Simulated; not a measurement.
**La2PdO4 (I4/mmm): the equilibrium volume**

At what volume is La2PdO4 (I4/mmm) free of pressure?

Program: an electronic-structure code. Level of theory: DFT PBEsol, scalar-relativistic, plane waves, PAW. These are calculated values, not measurements.

## 1. The structure to begin with

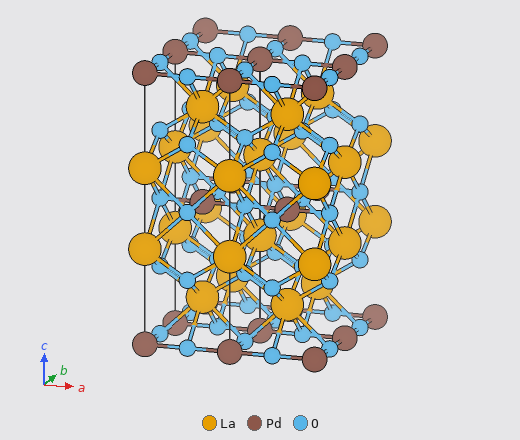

The starting structure, seen slightly off an axis (lanthanum amber, palladium brown, oxygen blue). 2×2×1 cells are drawn. Atoms on the faces are drawn again on the opposite ones. The cell drawn here is the conventional one.

Structure file:

```cif
data_structure
_symmetry_space_group_name_H-M 'P 1'
_symmetry_Int_Tables_number 1
_cell_length_a 6.9539
_cell_length_b 6.9539
_cell_length_c 6.9539
_cell_angle_alpha 145.981
_cell_angle_beta 145.981
_cell_angle_gamma 48.875
_cell_volume 104.79
loop_
_atom_site_label
_atom_site_type_symbol
_atom_site_fract_x
_atom_site_fract_y
_atom_site_fract_z
_atom_site_occupancy
La1 La 0.35100 0.35100 0.00000 1
La2 La 0.64900 0.64900 0.00000 1
Pd1 Pd 0.00000 0.00000 0.00000 1
O1 O 0.50000 0.00000 0.50000 1
O2 O 0.00000 0.50000 0.50000 1
O3 O 0.75000 0.25000 0.50000 1
O4 O 0.25000 0.75000 0.50000 1
```

Starting moments: Pd 2.00 μB.

## 2. At the starting volume (PBEsol, 6×6×6 mesh)

input.yaml reads:

```yaml
crystal:
  lattice:
    - [-2.03423601, 2.03423601, 6.33096386]
    - [2.03423601, -2.03423601, 6.33096386]
    - [2.03423601, 2.03423601, -6.33096386]
  atoms:
    - { symbol: La, position: [0.351, 0.351, 0.0] }
    - { symbol: La, position: [0.649, 0.649, 0.0] }
    - { symbol: Pd, position: [0.0, 0.0, 0.0], spin: 2.0 }
    - { symbol: O, position: [0.5, 0.0, 0.5] }
    - { symbol: O, position: [0.0, 0.5, 0.5] }
    - { symbol: O, position: [0.75, 0.25, 0.5] }
    - { symbol: O, position: [0.25, 0.75, 0.5] }
basis:
  ecutwfc: 420
kpoints:
  mp_grid: { grid: [6, 6, 6] }
hamiltonian:
  xc: pbesol
scf:
  occupations: { method: gaussian, width: 0.1 }
  lower_state_search: "off"
output:
  forces: true
  stress: true
  eigenvalues: true
  populations: true
magnetization:
  spin_polarized: true
```

Launch:

```
$ dft run input.yaml --threads 8 --pin off --max-ram 14336MiB --backend cpu --events-out ev --progress --plain --runs-dir out
```

The log of the run (excerpt; [...] marks lines left out):

```text
Warning: RAYON_NUM_THREADS=8 ignored (pool sized by the plan → 8); use --threads N
[...]
La: projections on atomic orbitals take those of the free atom [Kr 4d10] 4f0 5s2 5p6 5d1 6s2, of charge +0.00 (hamiltonian.pseudopotentials.projection_atoms); the dataset's partial waves leave at most 1.9e-5 of an orbital's norm unspanned inside its sphere
[...]
Pseudopotentials: kind: paw
Pseudopotential: La, paw, valence charge 11, recommended cutoff 420 eV (normal), La.paw
Pseudopotential: Pd, paw, valence charge 18, recommended cutoff 420 eV (normal), Pd.paw
Pseudopotential: O, paw, valence charge 6, recommended cutoff 420 eV (normal), O.paw
Functional definition: PBEsol
[...]
Crystal: 7 atoms, lattice volume = 104.793 Å³
[...]
  atom   5  O      0.00000000     0.00000000     0.00000000
  atom   6  O      0.00000000     0.00000000     0.00000000
  atom   7  O      0.00000000     0.00000000     0.00000000
[...]
--- Stress (GPa, compression-positive) ---
       -5.122727       0.000000      -0.000000
        0.000000      -5.122727      -0.000000
        0.000000       0.000000      -4.724884
  P = ⅓ Tr σ = -4.9901 GPa (-49.901 kbar)
--- Band table (eV; the first three rows and the last of 60) ---
[...]
--- Löwdin populations: 7 sites ---
  site symbol       q [e]    m [muB]
     0     La     10.2682    -0.0012
     1     La     10.2682    -0.0012
     2     Pd     16.7144     0.0736
     3      O      6.7296     0.0354
     4      O      6.7296     0.0354
     5      O      6.5098     0.0016
     6      O      6.5098     0.0016
  spilling = 0.004224 (of n_electrons = 64.000000)
```

Wall time 4 s (8 threads of Intel Xeon 6975P-C (Granite Rapids), shared host); peak memory 0.71 GiB.

Read off: volume 14.970 Å³/atom, pressure -4.99 GPa, a metal on this mesh, spin moments in the atoms' spheres Pd 0.07 μB.

(Continued in part 2 of 3.)
